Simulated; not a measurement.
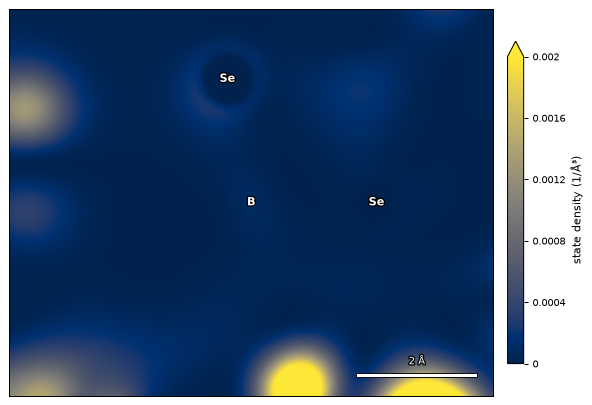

Figure 1: B on a selenium site in ZrSe3 (64-site supercell, relaxed). Density of the Kohn–Sham states between +0.35 and +0.46 eV from the Fermi level, scaled to one electron: a map on a plane through the defect site (centre) and two of its neighbours; periodic copies of the defect may show near the edges.

Host space group P2_1/m; k mesh 1×1×1 (Γ alone, too coarse to place levels well against the band edges), Gaussian smearing of 0.05 eV; spin-polarised. The B atom has relaxed 1.9 Å away from where it was put; distances are from its end position. The defect started at one place with small seeded moments; other sites and spin states weren't tried.

Theory: DFT PBE, scalar-relativistic, plane waves, PAW.

In a PAW calculation such maps are meaningful between the atoms, not at the nuclei.

> Describe this state.

The summed density of these states is spread like a band state of the host: under 10 % of it stands above the even share that like atoms far from the site hold, and under 10 % lies on the four atoms within 2.2 Å of the site, out of 64.
Shares are sums over atomic cells sized by the Bader volumes.
Projected on a minimal set of atomic orbitals, a measure other than the cells, its character is Se 4p (85 %).
The window holds 4 spin-orbitals, empty.
The perfect supercell's gap on this k mesh is 0.4 eV (semilocal functionals narrow gaps, and a coarse mesh can miss the band edges).

Run times: 3.4 min (state densities), 13 s (perfect supercell) and 5.1 min (neutral defect), on 8 threads of Arm Neoverse V2, with other jobs on the host.
